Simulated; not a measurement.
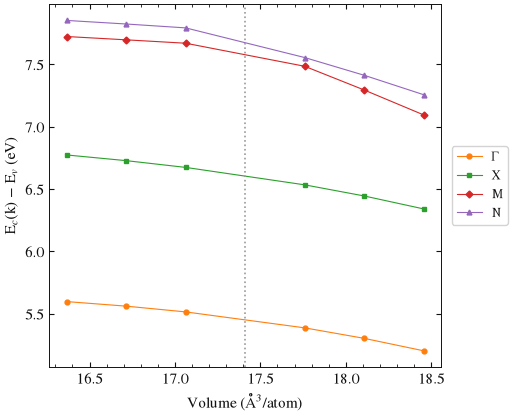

Lowest conduction level at each named k point, counted from the valence-band top at M. In reduced coordinates of the cell that was run, X is (0, 0, 0.5), M is (−0.5, 0.5, 0.5) and N is (0, 0.5, 0). One run is left out (dotted line).

System: SiO$_{2}$, space group I4/mmm, 12 atoms in the primitive cell. The cell is scaled at fixed shape and fractional positions. At 17.41 Å³/atom, a = 8.944 Å, c = 5.224 Å (tetragonal axes). PBE, built-in PAW, no spin polarisation, no spin-orbit coupling, 6×6×6 k mesh, 420 eV cutoff, Fermi-Dirac smearing of 0.05 eV.

| volume | Γ (eV) | X (eV) | M (eV) | N (eV) |
| --- | --- | --- | --- | --- |
| 16.37 Å³/atom | 5.60 | 6.77 | 7.72 | 7.85 |
| 16.71 Å³/atom | 5.56 | 6.73 | 7.70 | 7.82 |
| 17.06 Å³/atom | 5.51 | 6.67 | 7.67 | 7.79 |
| 17.76 Å³/atom | 5.39 | 6.53 | 7.48 | 7.55 |
| 18.11 Å³/atom | 5.30 | 6.44 | 7.29 | 7.41 |
| 18.46 Å³/atom | 5.20 | 6.34 | 7.09 | 7.26 |

> Estimate the values at 17.41 Å³/atom.

Fits through the other points against the logarithm of the volume give 5.46 eV at Γ, 6.61 eV at X, 7.59 eV at M and 7.68 eV at N (parabolas). The run itself gives 5.46, 6.61, 7.64 and 7.68 eV, within 0.05 eV of the estimates.

LDA, GGA and most meta-GGA functionals understate gaps. The usual form of SiO2 is α-quartz.

Cost: 7 timed runs behind this (PBE single point; inputs of 12 atoms) needed 4 to 6.1 s of wall time each (median 4.8 s), on 4 threads of Arm Neoverse V1. Launch command: `dft run input.yaml --threads 4 --pin off --max-ram 11264MiB --backend cpu --events-out ev --progress --plain --runs-dir out`. The hosts were shared, so the times are rough. The program was a development build.
